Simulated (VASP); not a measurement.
# Electronic-structure run of MoTe2 (part 2 of 2)

MoTe2 (P2₁/m, 12 atoms in the cell); Kohn-Sham DFT of a periodic cell, PBE, VASP PAW PBE potentials, minimal (VASP 6.6.1); cutoff 500 eV, 4×8×2 k-mesh, fermi-dirac of 0.05 eV. The structure derives from an entry of the Crystallography Open Database. The run did not end well.

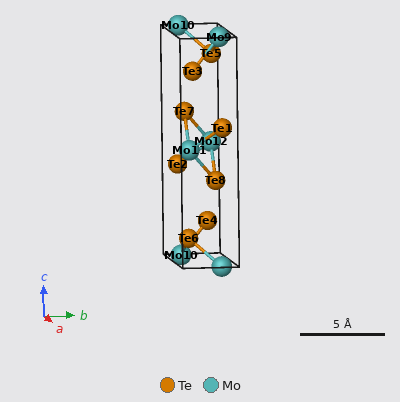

The structure (ball-and-stick view of the cell of the calculation, seen slightly off an axis; atoms are numbered from 1 in the order of the input).

### Parts of OUTCAR, continued
```
 k-point     1 :       0.0000    0.0000    0.0000
  band No.  band energies     occupation
      1      -6.1567      2.00000
      2      -5.8390      2.00000
      3      -5.2795      2.00000
      4      -4.7638      2.00000
      5      -4.3164      2.00000
      6      -4.1227      2.00000
      7      -4.0977      2.00000
      8      -3.8485      2.00000
      9       1.0885      2.00000
     10       1.2669      2.00000
     11       1.3934      2.00000
     12       1.9309      2.00000
     13       2.3774      2.00000
     14       2.5578      2.00000
     15       2.7988      2.00000
     16       2.9471      2.00000
     17       3.5477      2.00000
     18       4.4320      2.00000
     19       4.4477      2.00000
     20       4.5221      2.00000
     21       4.5313      2.00000
     22       4.5714      2.00000
     23       4.7125      2.00000
     24       5.0224      2.00000
     25       5.2132      2.00000
     26       5.2278      2.00000
     27       5.6195      2.00000
     28       5.7659      2.00000
     29       6.1065      2.00000
     30       6.3101      2.00000
     31       6.4136      1.99999
     32       6.5358      1.99992
     33       6.6072      1.99969
     34       6.9353      1.80036
     35       7.1512      0.21448
     36       7.1784      0.13040
     37       7.4668      0.00044
     38       7.7145      0.00000
     39       7.9393      0.00000
     40       8.0307      0.00000
     41       8.1501      0.00000
     42       8.8321      0.00000
     43       9.0993      0.00000

 k-point     2 :       0.2500    0.0000    0.0000
  band No.  band energies     occupation
      1      -5.9675      2.00000
      2      -5.6597      2.00000
      3      -5.1580      2.00000
      4      -4.7908      2.00000
      5      -4.6431      2.00000
      6      -4.4672      2.00000
      7      -4.1899      2.00000
      8      -3.9309      2.00000
      9       1.1147      2.00000
     10       1.5424      2.00000
     11       2.0944      2.00000
     12       2.1639      2.00000
     13       2.5227      2.00000
     14       2.5980      2.00000
     15       2.8807      2.00000
     16       3.1885      2.00000
     17       3.7376      2.00000
     18       3.8620      2.00000
     19       4.5030      2.00000
     20       4.5203      2.00000
     21       4.5583      2.00000
     22       4.6948      2.00000
     23       4.7289      2.00000
     24       4.8001      2.00000
     25       5.0992      2.00000
     26       5.1836      2.00000
     27       5.5672      2.00000
     28       5.7955      2.00000
     29       5.9966      2.00000
     30       6.1950      2.00000
     31       6.2643      2.00000
     32       6.3454      2.00000
     33       6.5224      1.99994
     34       6.5840      1.99980
     35       6.7019      1.99792
     36       6.9782      1.58570
     37       7.2369      0.04239
     38       7.3824      0.00236
     39       7.9716      0.00000
     40       8.0153      0.00000
     41       8.3437      0.00000
     42       8.6376      0.00000
     43       8.7840      0.00000

 k-point     3 :       0.5000    0.0000    0.0000
  band No.  band energies     occupation
      1      -5.4802      2.00000
      2      -5.4642      2.00000
      3      -5.1349      2.00000
      4      -5.0919      2.00000
      5      -4.8253      2.00000
      6      -4.8241      2.00000
      7      -4.1975      2.00000
      8      -4.1447      2.00000
      9       1.6116      2.00000
     10       1.6445      2.00000
     11       2.1851      2.00000
     12       2.2322      2.00000
     13       2.6731      2.00000
     14       2.7040      2.00000
     15       3.4668      2.00000
     16       3.5635      2.00000
     17       3.7331      2.00000
     18       3.8760      2.00000
     19       4.6084      2.00000
     20       4.6177      2.00000
     21       4.6184      2.00000
     22       4.6422      2.00000
     23       4.8465      2.00000
     24       4.8849      2.00000
     25       4.8999      2.00000
     26       4.9163      2.00000
     27       5.4334      2.00000
     28       5.5281      2.00000
     29       5.8574      2.00000
     30       5.9180      2.00000
     31       6.1435      2.00000
     32       6.1459      2.00000
     33       6.1694      2.00000
     34       6.2226      2.00000
     35       6.3974      2.00000
     36       6.4840      1.99997
     37       6.9596      1.69462
     38       7.0233      1.21631
     39       7.9636      0.00000
     40       7.9803      0.00000
     41       8.4772      0.00000
     42       8.6522      0.00000
     43       8.8970      0.00000

 k-point     4 :       0.0000    0.1250    0.0000
  band No.  band energies     occupation
      1      -5.9826      2.00000
      2      -5.6668      2.00000
      3      -5.1569      2.00000
      4      -4.6580      2.00000
      5      -4.2260      2.00000
      6      -4.0463      2.00000
      7      -3.9828      2.00000
      8      -3.7451      2.00000
      9       1.2706      2.00000
     10       1.4532      2.00000
     11       1.5644      2.00000
     12       2.0355      2.00000
     13       2.4195      2.00000
     14       2.7530      2.00000
     15       2.8956      2.00000
     16       2.9386      2.00000
     17       3.4735      2.00000
     18       4.0189      2.00000
     19       4.1375      2.00000
     20       4.2342      2.00000
     21       4.3768      2.00000
     22       4.6205      2.00000
     23       4.7318      2.00000
     24       4.7491      2.00000
     25       5.1668      2.00000
     26       5.2391      2.00000
     27       5.2401      2.00000
     28       5.6593      2.00000
     29       5.8587      2.00000
     30       6.0733      2.00000
     31       6.1139      2.00000
     32       6.1192      2.00000
     33       6.4489      1.99999
     34       6.7910      1.98771
     35       6.7928      1.98727
     36       6.9392      1.78615
     37       7.0415      1.03746
     38       7.3175      0.00860
     39       8.1655      0.00000
     40       8.2963      0.00000
     41       8.3428      0.00000
     42       8.8294      0.00000
     43       8.9291      0.00000

 k-point     5 :       0.2500    0.1250    0.0000
  band No.  band energies     occupation
      1      -5.7981      2.00000
      2      -5.4936      2.00000
      3      -5.0382      2.00000
      4      -4.6688      2.00000
      5      -4.5406      2.00000
      6      -4.3578      2.00000
      7      -4.0848      2.00000
      8      -3.8409      2.00000
      9       1.3217      2.00000
     10       1.7264      2.00000
     11       2.1811      2.00000
     12       2.3525      2.00000
     13       2.4946      2.00000
     14       2.7336      2.00000
     15       2.9802      2.00000
     16       3.1216      2.00000
     17       3.6011      2.00000
     18       3.7978      2.00000
     19       3.9652      2.00000
     20       4.2757      2.00000
     21       4.4833      2.00000
     22       4.5319      2.00000
     23       4.7827      2.00000
     24       4.8260      2.00000
     25       4.8943      2.00000
     26       4.9864      2.00000
     27       5.3670      2.00000
     28       5.5584      2.00000
     29       5.5939      2.00000
     30       5.9078      2.00000
     31       6.0038      2.00000
     32       6.2064      2.00000
     33       6.2993      2.00000
     34       6.3186      2.00000
     35       6.4658      1.99998
     36       7.0534      0.91946
     37       7.2118      0.06905
     38       7.4178      0.00116
     39       7.7797      0.00000
     40       7.8910      0.00000
     41       8.4774      0.00000
     42       8.8016      0.00000
     43       9.0088      0.00000

 [... the levels of 18 k-points are left out ...]

 k-point    24 :       0.5000    0.2500    0.5000
  band No.  band energies     occupation
      1      -4.8666      2.00000
      2      -4.8261      2.00000
      3      -4.7309      2.00000
      4      -4.6171      2.00000
      5      -4.4160      2.00000
      6      -4.2843      2.00000
      7      -3.8697      2.00000
      8      -3.8278      2.00000
      9       2.2828      2.00000
     10       2.3084      2.00000
     11       2.3456      2.00000
     12       2.3668      2.00000
     13       2.6457      2.00000
     14       2.6912      2.00000
     15       2.9893      2.00000
     16       3.0495      2.00000
     17       3.1220      2.00000
     18       3.2525      2.00000
     19       3.4737      2.00000
     20       3.5013      2.00000
     21       3.9779      2.00000
     22       4.0526      2.00000
     23       4.1731      2.00000
     24       4.2464      2.00000
     25       4.9135      2.00000
     26       5.0276      2.00000
     27       5.0703      2.00000
     28       5.1523      2.00000
     29       5.3555      2.00000
     30       5.4833      2.00000
     31       5.5872      2.00000
     32       5.7275      2.00000
     33       5.8512      2.00000
     34       5.9123      2.00000
     35       6.1287      2.00000
     36       6.2569      2.00000
     37       7.3485      0.00463
     38       7.4481      0.00063
     39       7.7426      0.00000
     40       7.7840      0.00000
     41       8.3301      0.00000
     42       8.3444      0.00000
     43       8.7145      0.00000

 [... further k-points ...]

------------------------ aborting loop because EDIFF is reached ----------------------------------------

  FORCE on cell =-STRESS in cart. coord.  units (eV):
  Direction    XX          YY          ZZ          XY          YZ          ZX
  --------------------------------------------------------------------------------------
  -------------------------------------------------------------------------------------
  Total        4.6696870      3.5976212      3.5255840      0.0000000      0.0000000      0.1675729
  in kB       24.6401184     18.9832451     18.6031325      0.0000000      0.0000000      0.8842168
  external PRESSURE =      20.7421653 kB  Pullay stress =       0.0000000 kB

 VOLUME and BASIS-vectors are now :
 -----------------------------------------------------------------------------
  energy-cutoff  :      500.00
  volume of cell :      303.64
      direct lattice vectors                 reciprocal lattice vectors
     6.330000000  0.000000000  0.000000000     0.157977883  0.000000000  0.010816943
     0.000000000  3.469000000  0.000000000     0.000000000  0.288267512  0.000000000
    -0.946794709  0.000000000 13.827623794     0.000000000  0.000000000  0.072319005

 POSITION                                       TOTAL-FORCE (eV/Angst)
 -----------------------------------------------------------------------------------
      5.40128      2.60175      8.35880         0.075692     -0.000000      0.015525
     -0.01808      0.86725      5.46883        -0.075692     -0.000000     -0.015525
      4.90989      0.86725     11.77284        -0.001074     -0.000000     -0.085192
      0.47332      2.60175      2.05478         0.001074     -0.000000      0.085192
      1.75504      2.60175     12.38264         0.059055      0.000000      0.024228
      3.62816      0.86725      1.44499        -0.059055     -0.000000     -0.024228
      2.19155      0.86725      8.96583        -0.010942      0.000000      0.043427
      3.19165      2.60175      4.86179         0.010942     -0.000000     -0.043427
      4.22992      2.60175     13.72530         0.069789     -0.000000      0.025703
      1.15328      0.86725      0.10232        -0.069789     -0.000000     -0.025703
      3.84928      0.86725      6.82255        -0.159504     -0.000000      0.036541
      1.53393      2.60175      7.00507         0.159504      0.000000     -0.036541
 -----------------------------------------------------------------------------------
    total drift:                               -0.000000     -0.000000      0.000000

  FREE ENERGIE OF THE ION-ELECTRON SYSTEM (eV)
  ---------------------------------------------------
  free  energy   TOTEN  =       -71.8613298927 eV

  energy  without entropy=      -71.8260801591  energy(sigma->0) =      -71.84370503
```

The run was set up as follows.

### INCAR
```
SYSTEM = Te2Mo
ALGO = Fast
EDIFF = 1E-6
ENCUT = 500
GGA = PE
ISIF = 2
ISMEAR = -1
LASPH = .True.
LCHARG = .False.
LMAXMIX = 4
LREAL = .False.
LWAVE = .False.
NELM = 60
PREC = Accurate
SIGMA = 0.05
```

### KPOINTS
```
k-points
0
Gamma
  4 8 2
  0 0 0
```

### KPOINTS_OPT
```
path GYHCEM1AXH1,MDZ,YD
10
line-mode
reciprocal
 0.0000000000  0.0000000000  0.0000000000  G
 0.0000000000  0.0000000000  0.5000000000  Y

 0.0000000000  0.0000000000  0.5000000000  Y
-0.4866717952  0.0000000000  0.5727927773  H

-0.4866717952  0.0000000000  0.5727927773  H
-0.5000000000  0.0000000000  0.5000000000  C

-0.5000000000  0.0000000000  0.5000000000  C
-0.5000000000  0.5000000000  0.5000000000  E

-0.5000000000  0.5000000000  0.5000000000  E
-0.5133282048  0.5000000000  0.4272072227  M1

-0.5133282048  0.5000000000  0.4272072227  M1
-0.5000000000  0.5000000000  0.0000000000  A

-0.5000000000  0.5000000000  0.0000000000  A
-0.5000000000  0.0000000000  0.0000000000  X

-0.5000000000  0.0000000000  0.0000000000  X
-0.5133282048  0.0000000000  0.4272072227  H1

-0.4866717952  0.5000000000  0.5727927773  M
 0.0000000000  0.5000000000  0.5000000000  D

 0.0000000000  0.5000000000  0.5000000000  D
 0.0000000000  0.5000000000  0.0000000000  Z

 0.0000000000  0.0000000000  0.5000000000  Y
 0.0000000000  0.5000000000  0.5000000000  D
```

### POSCAR
```
Te2Mo
1.0
    6.3300000000      0.0000000000      0.0000000000
    0.0000000000      3.4690000000      0.0000000000
   -0.9467947088      0.0000000000     13.8276237937
Te Mo
8 4
Direct
    0.9437000000      0.7500000000      0.6045000000
    0.0563000000      0.2500000000      0.3955000000
    0.9030000000      0.2500000000      0.8514000000
    0.0970000000      0.7500000000      0.1486000000
    0.4112000000      0.7500000000      0.8955000000
    0.5888000000      0.2500000000      0.1045000000
    0.4432000000      0.2500000000      0.6484000000
    0.5568000000      0.7500000000      0.3516000000
    0.8167000000      0.7500000000      0.9926000000
    0.1833000000      0.2500000000      0.0074000000
    0.6819000000      0.2500000000      0.4934000000
    0.3181000000      0.7500000000      0.5066000000
```

Command:
```bash
cat potpaw_PBE.64/Te/POTCAR potpaw_PBE.64/Mo/POTCAR > POTCAR
mpirun -np 1 vasp_std > vasp.out
```

### What the run reported

```csv
quantity,value
outcome,stopped at the time limit
space group (tolerance 0.01 Å),P2₁/m (11)
hardware,"1 thread of Intel Xeon @ 2.50GHz (Skylake/Cascade Lake), 128 GiB of memory available, shared host"
wall time,16 min
```

### Diagnosis

The run was cut off by its time limit, so the output is incomplete.
